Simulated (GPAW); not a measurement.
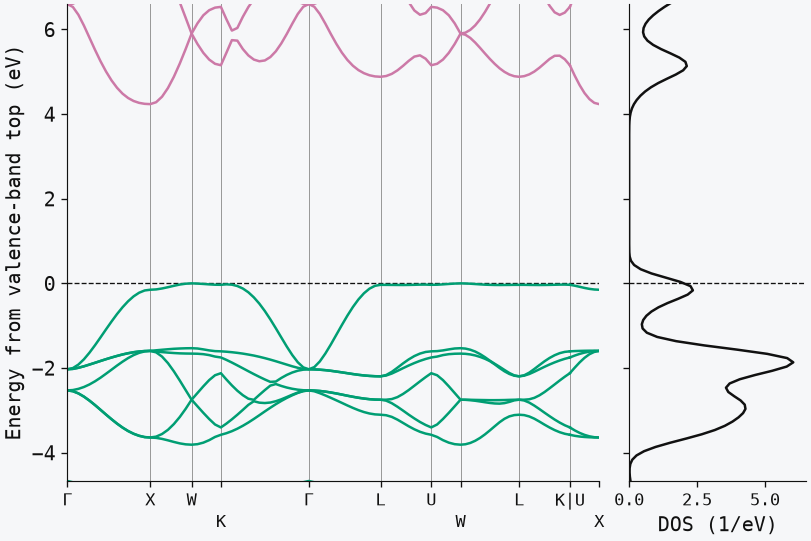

Band structure and density of states. Energies are counted from the top of the valence band. The DOS curve is built from the levels of the k mesh with Gaussians 0.55 eV wide, which also blur the band edges; ripples of that width can come from the mesh.

System: fluorite-type PbF₂, space group Fm-3m, 3 atoms in the primitive cell.

```xyz
3
Lattice="0.0000 2.9637 2.9637 2.9637 0.0000 2.9637 2.9637 2.9637 0.0000" Properties=species:S:1:pos:R:3 pbc="T T T"
Pb    0.0000    0.0000    0.0000
F     4.4455    4.4455    4.4455
F     1.4818    1.4818    1.4818
```

Level of theory: PBEsol, PAW data sets generated in the run's folder for this functional, no spin polarisation, no spin-orbit coupling, 8×8×8 k mesh, 800 eV cutoff; code GPAW.

> Is there a gap? Give its size, its kind and where the band edges lie.

The material is gapped. The gap along this path is 4.23 eV and indirect, from the valence-band top at W to the conduction-band bottom at X; the smallest direct gap is 4.39 eV, at X. At K the top valence band lies only 0.03 eV lower.

> What are the direct gaps at L, K and U?

The direct gaps are 4.92 eV at L, 5.19 eV at K and 5.19 eV at U.

> Where is the tallest peak of the filled states in the window?

Within the window shown, the tallest peak of the filled states lies 1.9 eV under the valence-band top, at about 6 states per eV and cell.

> How many bands meet at the valence-band top?

The top valence level at W is a single band, not degenerate (spin aside).

Spin-orbit coupling is left out, which matters for Pb.

Time and hardware: the PBEsol band structure behind this (3 atoms in its input) needed 2.7 min (wall time) on one thread of Arm Neoverse V1. The host was shared with other jobs, which can slow a run.
